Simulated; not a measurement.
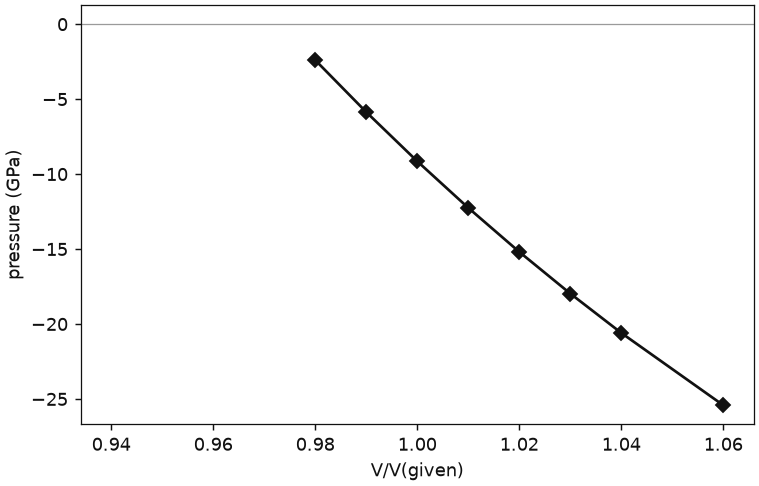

The picture above shows the pressure against V/V(given) for Re, space group Fm-3m (No. 225).

The given structure:
```xyz
1
Lattice="0.0000 1.9750 1.9750 1.9750 0.0000 1.9750 1.9750 1.9750 0.0000" Properties=species:S:1:pos:R:3 pbc="T T T"
Re    0.0000    0.0000    0.0000
```

Method: periodic Kohn-Sham DFT of a crystal at fixed atoms, scaled to the stated factor times the given cell; pressure positive in compression. Level: PBE.

```csv
setting,value
method,frozen-core PAW
relativity,scalar
k mesh,14×14×14
occupations,Fermi–Dirac
smearing width,0.03 eV
wave cutoff,420 eV
PAW set,soft_2
```

V(given) is 15.41 Å³/atom.

The points at V/V(given) 0.9400, 0.9405, 0.9600 and 0.9700 are left out of the plot. What values does the calculation give there?

```tsv
V/V(given)	pressure (GPa)
0.9400	13.5
0.9405	13.3
0.9600	5.1
0.9700	1.3
```

Keep in mind: no spin-orbit coupling on heavy atoms.

Timing: 12 timed runs behind this took 1.9 to 5.8 s of wall time each (median 2.2 s), on one thread of Arm Neoverse V2. Launch command: `dft run input.yaml --threads 1 --pin off --max-ram 3072MiB --backend cpu --events-out ev --progress --plain --runs-dir out`. The hosts were shared, and the program was a development build.
